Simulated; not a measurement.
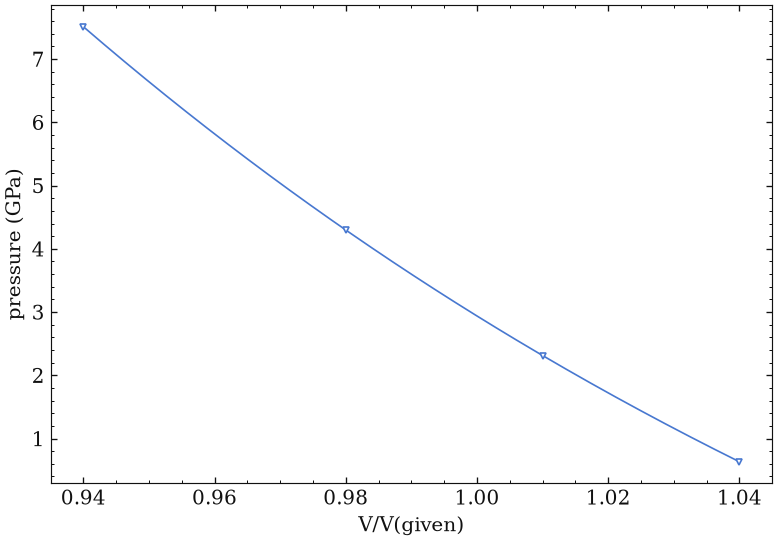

The picture above shows the pressure against V/V(given) for InSe, space group C2/m (No. 12).

The given structure:
```xyz
4
Lattice="5.8679 -2.0550 0.0000 5.8679 2.0550 0.0000 -1.5994 0.0000 4.3237" Properties=species:S:1:pos:R:3 pbc="T T T"
In   10.3665    0.0000    0.0216
In   -0.2301    0.0000    4.3021
Se    6.7188    0.0000    2.7758
Se    3.4176    0.0000    1.5479
```

Calculation: periodic Kohn-Sham DFT of a crystal at fixed atoms, scaled to the stated factor times the given cell; pressure positive in compression. Level: PBE.

method all-electron PAW; relativity scalar; k mesh 7×7×6; occupations Fermi–Dirac; smearing width 0.02 eV; nucleus Gaussian.

V(given) is 26.07 Å³/atom.

From this curve and the settings, what does the calculation give for the largest field gradient Vzz at the same points?

The largest field gradient Vzz rises from −19.539 1e21 V/m² at V/V(given) 0.94 to −17.759 1e21 V/m² at 1.04.

| V/V(given) | largest field gradient Vzz (1e21 V/m²) |
| --- | --- |
| 0.94 | −19.539 |
| 0.98 | −18.805 |
| 1.01 | −18.275 |
| 1.04 | −17.759 |

Caveats: field gradient without spin-orbit coupling on heavy atoms; the volumes run don't bracket the minimum of the energy, so any equilibrium value is extrapolated; shape and atomic fractions are frozen while scaling, which makes layered, chain and framework solids too stiff.

Timing: 4 timed runs behind this (inputs of 4 atoms) needed 20 to 23 s of wall time each, on one thread of Intel Xeon Platinum 8488C (Sapphire Rapids). Launch command: `dft run input.yaml --threads 1 --pin off --max-ram 4096MiB --backend cpu --events-out ev --progress --plain --runs-dir out`. The hosts were shared, and the program was a development build.
